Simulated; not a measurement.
HfN

Input

```
crystal:
  lattice:
    - [3.0699327642, 0.0, 0.0]
    - [-1.5349663822, 2.6586397618, 0.0]
    - [0.0, 0.0, 5.3061904127]
  atoms:
    - { symbol: Hf, position: [0.3333333333, 0.6666666667, 0.25] }
    - { symbol: Hf, position: [0.6666666667, 0.3333333333, 0.75] }
    - { symbol: "N", position: [0.0, 0.0, 0.5] }
    - { symbol: "N", position: [0.0, 0.0, 0.0] }
hamiltonian:
  xc: pbe
  pseudopotentials: { kind: paw }
kpoints:
  mp_grid: { grid: [10, 10, 5] }
scf:
  occupations: { method: fermi_dirac, width: 0.05 }
output:
  forces: true
  stress: true
  eigenvalues: true
  write_density: true
  write_potential: true
  elf: true
  volumetric_format: npy
```

Launched as:

```sh
dft run input.yaml --threads 2 --pin off --max-ram 5120MiB --backend cpu --events-out ev --progress --plain --runs-dir out
```

Below, planes, directions and counts refer to the conventional cell (a = 3.07 Å, b = 3.07 Å, c = 5.31 Å, α = 90.00°, β = 90.00°, γ = 120.00°).

Space group P6₃/mmc; a structure from a database of computed crystals, not necessarily the ambient phase; computed pressure about 26 GPa in this cell.

These are results of Kohn-Sham DFT of a periodic cell, PBE, built-in PAW, not measurements.

Question: Predict the valence pseudo-density and electron localisation function between the atoms.

Answer: Hf–N (2.21 Å): the density is about 0.58 e/Å³ at the midpoint; the ELF peaks at about 0.80 in the valence shell of N, 0.7 Å from its nucleus, and drops to about 0.15 between the two atoms; no shared electron pair shows on this line.
Hf–Hf (3.19 Å): the density is about 0.18 e/Å³ at the midpoint; the ELF is about 0.10 at the midpoint (no localised pair shows between them).

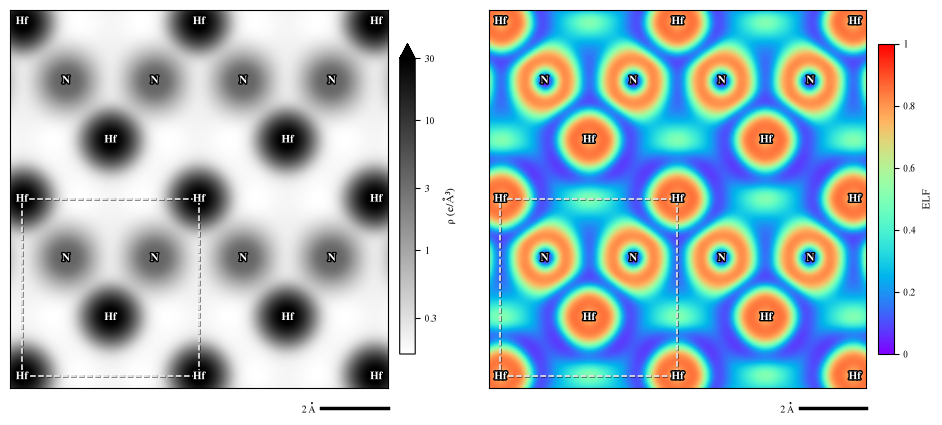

Computed valence pseudo-density and electron localisation function on the (110) plane of the conventional cell, in this order. 

In a PAW calculation such maps are meaningful between the atoms, not at the nuclei.

The PBE single point behind this (4 atoms in its input) took 3.8 s (wall time) on 2 threads of Intel Xeon at 2.7 GHz, with a peak memory of 0.39 GiB. The host was shared with other jobs. The program was a development build.
